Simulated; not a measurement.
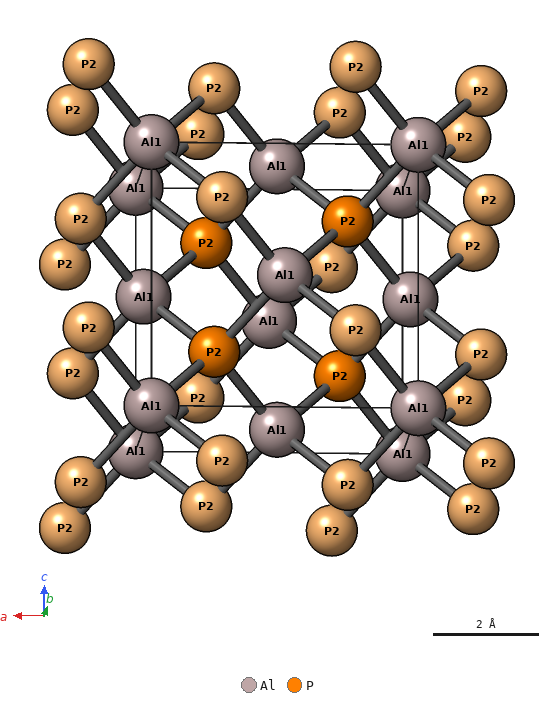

**Figure 1.** The structure as given in the input (ball-and-stick view of the cell 4 times as large as that of the calculation, set on its symmetry axes, seen at an oblique angle; neighbours outside the cell are drawn fainter; atoms are numbered from 1 in the order of the input).

# Mending a geometry relaxation on AlP

System: AlP (F-43m, 2 atoms in the cell).
Method of run 1: DFT, PBEsol, plane waves, PAW, no spin polarisation.

The structure derives from a Materials Project entry. Some settings of this run were made unusual or wrong on purpose. Text and figures count atoms from 1; the logs count them from 0 in places.

## The input, run 1
```yaml
crystal:
  lattice:
    - [0.0, 2.5481843193, 2.5481843193]
    - [2.5481843193, 0.0, 2.5481843193]
    - [2.5481843193, 2.5481843193, 0.0]
  atoms:
    - { symbol: Al, position: [0.0, 0.0, 0.0] }
    - { symbol: P, position: [0.75, 0.75, 0.75] }
basis:
  ecutwfc: 420
kpoints:
  mp_grid: { grid: [1, 1, 1] }
hamiltonian:
  xc: pbesol
scf:
  occupations: { method: gaussian, width: 0.02 }
  max_iter: 100
output:
  forces: true
  eigenvalues: true
  stress: true
relax:
  adjacent_minimum: "off"
  f_tol: 0.008
  max_steps: 50
  cell: { stress_tol: 0.08, p_target: 30.0 }
```

Launched with:
```bash
dft run input.yaml --threads 1 --pin off --max-ram 2560MiB --backend cpu --events-out ev --progress --plain --runs-dir out
```

Hardware: 1 thread of Intel Xeon (Granite Rapids), 32 GiB of memory available, shared host.

## Output, shortened to warnings, some set-up lines, iterations and results (run 1)
```
Basis set: ecut = 420 eV, 645 PW (Γ), exchange–correlation on 50×50×50 points (8 copies of the dense FFT grid, shifted against one another)
Symmetry: 24 space group operations
k-points: 1
Initial density: superposition of atomic densities (neutral atoms: chi_scale 0, normalization atom), corrected by the library's trained network
[...]
SCF iter   1: F=—  HF=-1250.671017 eV  |F-HF|=—  |Δ(HF+E_count)|=         —  Δρ=7.35e-2  dr2=2.54e0  ethr=1.77e-3  ⟨swp⟩=6.0  Hψ=77  notcnv=0
SCF iter   2: F=—  HF=-1249.814536 eV  |F-HF|=—  |Δ(HF+E_count)|=   8.56e-1  Δρ=2.67e-2  dr2=1.62e-1  ethr=1.77e-3  ⟨swp⟩=3.0  Hψ=27  notcnv=0
SCF iter   3: F=—  HF=-1249.836238 eV  |F-HF|=—  |Δ(HF+E_count)|=   2.17e-2  Δρ=9.16e-3  dr2=1.69e-2  ethr=1.77e-3  ⟨swp⟩=2.0  Hψ=12  notcnv=0
SCF iter   4: F=—  HF=-1249.850037 eV  |F-HF|=—  |Δ(HF+E_count)|=   1.38e-2  Δρ=1.26e-3  dr2=2.76e-4  ethr=2.11e-4  ⟨swp⟩=3.0  Hψ=16  notcnv=0
SCF iter   5: F=—  HF=-1249.850490 eV  |F-HF|=—  |Δ(HF+E_count)|=   4.52e-4  Δρ=7.40e-5  dr2=8.46e-7  ethr=3.45e-6  ⟨swp⟩=2.0  Hψ=16  notcnv=0
[... 49 lines ...]
SCF iter   4: F=—  HF=-1252.209268 eV  |F-HF|=—  |Δ(HF+E_count)|=   1.98e-9  Δρ=8.49e-7  dr2=3.61e-10  ethr=1.72e-11  ⟨swp⟩=2.0  Hψ=12  notcnv=0
SCF iter   5: F=—  HF=-1252.209268 eV  |F-HF|=—  |Δ(HF+E_count)|=  9.35e-11  Δρ=3.83e-7  dr2=6.48e-11  ethr=4.51e-12  ⟨swp⟩=1.0  Hψ=8  notcnv=0
SCF iter   6: F=-1252.209268 eV  HF=-1252.209268 eV  |F-HF|=1.82e-12  |Δ(HF+E_count)|=  1.64e-11  Δρ=7.64e-8  dr2=2.48e-12  ethr=1.00e-12  ⟨swp⟩=6.0  Hψ=36  notcnv=0
SCF 8 converged in 6 iterations: F = -1252.209268 eV  dr2 = 2.48e-12
relax step   8: F+E_penalty+E_count = -1252.20926773 eV  Δ(F+E_penalty+E_count) = -1.479e-9 eV  max|allowed force component| = 3.770e-27 eV/Å  Δτ_max = 0.0000 Å  P = +30.002 …
basis re-selected at this cell: Δ(F+E_penalty+E_count) = -1.479e-9 eV, ΔP = +0.001 GPa vs the last step (what re-selecting the basis moved, of the pressure what is left beyond the Pulay correction that the steps carried, after the strain that the cell walked since its last selection, with what the …
SCF converged after 6 iterations
Free energy (F): -1252.209268 eV
Harris-Foulkes:  -1252.209268 eV  (|F-HF|=1.82e-12)
Internal energy: -1252.209268 eV  (E = F + TS)
E sigma→0 (E₀):  -1252.209268 eV
Fermi energy:    7.769645 eV
--- Per-component energies (eV) ---
  E_band       = 26.837986
  E_kinetic    = 118.235067
  E_local      = -96.698986  (includes V_loc(G=0)·N_el)
  E_nonlocal   = 41.176527
  E_hartree    = 34.968441
  E_xc         = -104.987757
  E_vxc        = -95.656515  (∫ρ·V_xc dr)
  E_paw        = -1007.895282  (= ΣΔE_a)
  E_vpaw       = -10.154975  (= ΣTr[D̂ρ^β])
  E_aug_tail   = -0.000001  (compensation charges beyond the density's cutoff)
  E_ewald      = -237.072511
  E_core_change = 0.065235  (= ΣΔE_core)
  E_smearing   = -0.000000  (= −TS)
  E_closure    = 0.000000  (closes the sum)
  Σ components = -1252.209268   (vs F -1252.209268, Δ=0.00e0)
--- Forces (eV/Å), atoms counted from 1 ---
  atom   1  Al     0.00000000    -0.00000000    -0.00000000
  atom   2  P      0.00000000     0.00000000     0.00000000
  max |Σ_I F_I| component: 5.39e-27 eV/Å
--- Stress (GPa, compression-positive) ---
       30.002498      -0.000000      -0.000000
       -0.000000      30.002498       0.000000
       -0.000000       0.000000      30.002498
  P = ⅓ Tr σ = 30.0025 GPa (300.025 kbar)
--- Relaxed structure (6 steps of the walk, 6 accepted, 2 SCFs on fresh bases) ---
  F+E_penalty+E_count = -1252.20926773 eV   max|allowed force component| = 3.770e-27 eV/Å   (the final SCF, on the basis selected at the relaxed cell)
  cell:  # Å, volume = 40.8009 Å³
    - [-1.6238733938604207e-33, 2.7324140231910343, 2.7324140231910343]
    - [2.7324140231910343, 1.5900886335383575e-32, 2.7324140231910343]
    - [2.7324140231910343, 2.7324140231910343, 1.9467644915466321e-32]
  atoms:
    - { symbol: Al, position: [1.4864161101980468e-33, -1.4927144835463436e-33, -2.7649858999022993e-33] }
    - { symbol: P, position: [0.75, 0.75, 0.75] }
```

**What went wrong, and how is the input to be mended?**

A setting was made wrong on purpose: one k-point for a small cell (`kpoints.mp_grid.grid`). One point cannot sample the zone of a small cell. The program still converged; that alone doesn't make its numbers results for the intended system.

A run of the same system that converges differs from this input as follows (lines with − go, lines with + come):
```diff
-  mp_grid: { grid: [1, 1, 1] }
+  mp_grid: { grid: [10, 10, 10] }
-  max_iter: 100
```

## Output, shortened to warnings, some set-up lines, iterations and results (run 2)
```
Basis set: ecut = 420 eV, 645 PW (Γ), exchange–correlation on 50×50×50 points (8 copies of the dense FFT grid, shifted against one another)
Symmetry: 24 space group operations
k-points: 47 of 1000 (time reversal used)
Initial density: superposition of atomic densities (neutral atoms: chi_scale 0, normalization atom), corrected by the library's trained network
[...]
SCF iter   1: F=—  HF=-1265.156521 eV  |F-HF|=—  |Δ(HF+E_count)|=         —  Δρ=3.19e-3  dr2=4.86e-3  ethr=1.77e-3  ⟨swp⟩=6.5  Hψ=3659  notcnv=0
SCF iter   2: F=—  HF=-1265.155153 eV  |F-HF|=—  |Δ(HF+E_count)|=   1.37e-3  Δρ=1.02e-3  dr2=2.93e-4  ethr=6.08e-5  ⟨swp⟩=2.9  Hψ=1092  notcnv=0
SCF iter   3: F=—  HF=-1265.155180 eV  |F-HF|=—  |Δ(HF+E_count)|=   2.68e-5  Δρ=3.25e-4  dr2=2.05e-5  ethr=3.66e-6  ⟨swp⟩=1.6  Hψ=436  notcnv=0
SCF iter   4: F=—  HF=-1265.155152 eV  |F-HF|=—  |Δ(HF+E_count)|=   2.75e-5  Δρ=2.82e-5  dr2=1.24e-7  ethr=2.57e-7  ⟨swp⟩=2.1  Hψ=537  notcnv=0
SCF iter   5: F=-1265.155152 eV  HF=-1265.155152 eV  |F-HF|=1.13e-10  |Δ(HF+E_count)|=   7.42e-8  Δρ=1.92e-6  dr2=1.12e-9  ethr=1.55e-9  ⟨swp⟩=2.4  Hψ=555  notcnv=0
[... 10 lines ...]
SCF iter   2: F=—  HF=-1265.104357 eV  |F-HF|=—  |Δ(HF+E_count)|=   3.67e-5  Δρ=6.23e-6  dr2=4.45e-9  ethr=2.64e-10  ⟨swp⟩=2.2  Hψ=598  notcnv=0
SCF iter   3: F=—  HF=-1265.104357 eV  |F-HF|=—  |Δ(HF+E_count)|=   5.55e-9  Δρ=1.19e-6  dr2=5.85e-10  ethr=5.56e-11  ⟨swp⟩=2.6  Hψ=586  notcnv=0
SCF iter   4: F=-1265.104357 eV  HF=-1265.104357 eV  |F-HF|=3.87e-12  |Δ(HF+E_count)|=  9.21e-11  Δρ=2.21e-7  dr2=1.11e-11  ethr=1.00e-12  ⟨swp⟩=4.1  Hψ=2053  notcnv=0
SCF 3 converged in 4 iterations: F = -1265.104357 eV  dr2 = 1.11e-11
relax step   3: F+E_penalty+E_count = -1265.10435743 eV  Δ(F+E_penalty+E_count) = +8.809e-5 eV  max|allowed force component| = 4.684e-17 eV/Å  Δτ_max = 0.0000 Å  P = +29.952 …
basis re-selected at this cell: Δ(F+E_penalty+E_count) = +8.809e-5 eV, ΔP = -0.005 GPa vs the last step (what re-selecting the basis moved, of the pressure what is left beyond the Pulay correction that the steps carried, after the strain that the cell walked since its last selection, with what the …
SCF converged after 4 iterations
Free energy (F): -1265.104357 eV
Harris-Foulkes:  -1265.104357 eV  (|F-HF|=3.87e-12)
Internal energy: -1265.104357 eV  (E = F + TS)
E sigma→0 (E₀):  -1265.104357 eV
Fermi energy:    7.755512 eV
--- Per-component energies (eV) ---
  E_band       = 18.015257
  E_kinetic    = 101.494176
  E_local      = -66.237917  (includes V_loc(G=0)·N_el)
  E_nonlocal   = 47.556040
  E_hartree    = 20.755800
  E_xc         = -103.734566
  E_vxc        = -94.027352  (∫ρ·V_xc dr)
  E_paw        = -1010.071419  (= ΣΔE_a)
  E_vpaw       = -12.281278  (= ΣTr[D̂ρ^β])
  E_aug_tail   = -0.000000  (compensation charges beyond the density's cutoff)
  E_ewald      = -254.931706
  E_core_change = 0.065235  (= ΣΔE_core)
  E_smearing   = -0.000000  (= −TS)
  E_closure    = 0.000000  (closes the sum)
  Σ components = -1265.104357   (vs F -1265.104357, Δ=0.00e0)
--- Forces (eV/Å), atoms counted from 1 ---
  atom   1  Al    -0.00000000     0.00000000     0.00000000
  atom   2  P      0.00000000     0.00000000    -0.00000000
  max |Σ_I F_I| component: 8.67e-17 eV/Å
--- Stress (GPa, compression-positive) ---
       29.951683       0.000000       0.000000
        0.000000      29.951683       0.000000
        0.000000       0.000000      29.951683
  P = ⅓ Tr σ = 29.9517 GPa (299.517 kbar)
--- Relaxed structure (2 steps of the walk, 2 accepted, 1 SCFs on fresh bases) ---
  F+E_penalty+E_count = -1265.10435743 eV   max|allowed force component| = 4.684e-17 eV/Å   (the final SCF, on the basis selected at the relaxed cell)
  cell:  # Å, volume = 32.8127 Å³
    - [1.1209818472370299e-33, 2.540995245745018, 2.540995245745018]
    - [2.540995245745018, 2.0381488131582357e-33, 2.540995245745018]
    - [2.540995245745018, 2.540995245745018, 3.1591306603952654e-33]
  atoms:
    - { symbol: Al, position: [3.6530565420121493e-34, -2.6453168062846596e-34, -4.408861343807766e-34] }
    - { symbol: P, position: [0.75, 0.75, 0.75] }
```

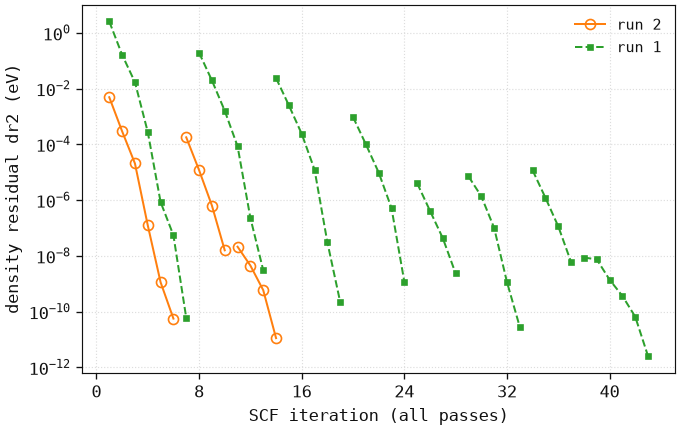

**Figure 2.** Convergence of the two runs: density residual dr2 against the SCF iteration. A break in a curve parts two SCF passes. Run 2 takes 14 iterations in all, and run 1 takes 43.

## The two runs side by side

| quantity | run 1 | run 2 |
| --- | --- | --- |
| outcome | converged | converged |
| free energy per atom (eV) | −626.1046 | −632.5522 |
| gap on the mesh (eV) | 2.99 | 0.93 |
| pressure (GPa) | 30.00 | 29.95 |
| volume per atom (Å³) | 20.40 | 16.41 |
| largest force (eV/Å) | 0.000 | 0.000 |
| SCF iterations | 43 | 14 |
| irreducible k-points | 1 | 47 |
| wall time (shared host) | 1.4 s | 3.2 s |

The free energy of run 2 is 6447.5 meV per atom lower, which comes mainly from the change of mesh; a solver setting shouldn't move a converged energy. The gap on the mesh goes from 2.99 to 0.93 eV. The volume per atom goes from 20.40 to 16.41 Å³. The SCF takes 14 iterations over all geometry steps against 43. The irreducible k-points go from 1 to 47.

Notes on run 2: The cell was relaxed to the target pressure of the input; what is minimised is then the enthalpy E + pV.
